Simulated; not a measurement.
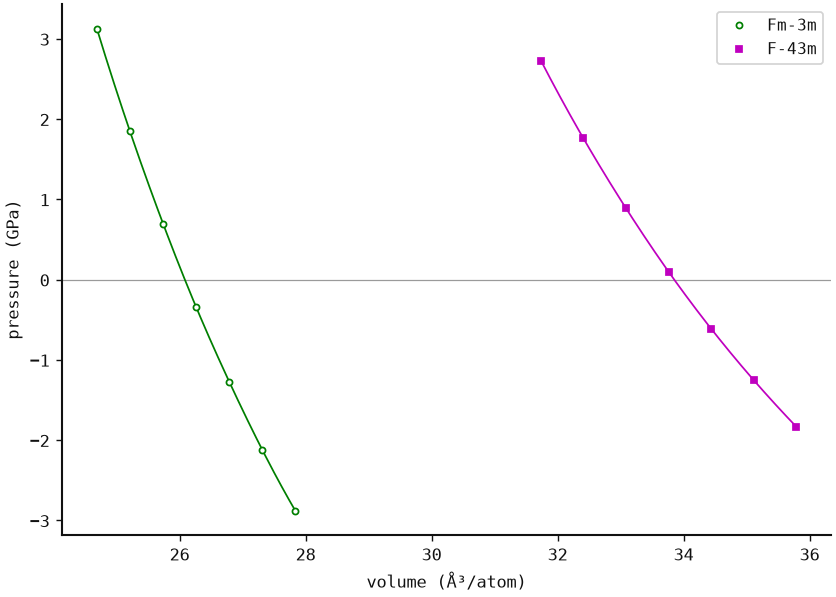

The figure shows the pressure against volume, with one curve for each structure, for MgTe.

Calculation: plane-wave DFT, no spin polarisation; energies at scaled volumes of the given cell, shape and fractions fixed, counted from the fit's minimum, third-order Birch-Murnaghan fit. Level: HSE06.

- occupations: Fermi–Dirac
- smearing width: 0.05 eV
- potentials: built-in PAW
- wave cutoff: 420 eV
- density cutoff: 1680 eV

Settings that differ: Fm-3m: k mesh 6×6×6; F-43m: k mesh 4×4×4.

Question: Order the curves by fitted equilibrium volume, smallest first.

Answer: Fm-3m 26.083, F-43m 33.855 Å³/atom.

Question: Order the curves by fitted bulk modulus, smallest first.

Answer: F-43m 37.0, Fm-3m 50.6 GPa.

Question: For Fm-3m: what does the pressure do across the range?

Answer: It falls from 3.13 GPa at volume 24.69 Å³/atom to −2.88 GPa at 27.84 Å³/atom, and changes sign near 26.09 Å³/atom.

Keep in mind: coarse k mesh (F-43m).

Of two timed runs behind this (HSE06 equation of state; inputs of 2 atoms), the shorter needed 45 s of wall time and the longer 1.9 min, on 2 threads of AMD EPYC 7R13 (Zen 3). The hosts were shared, so the times are rough. The program was a development build.
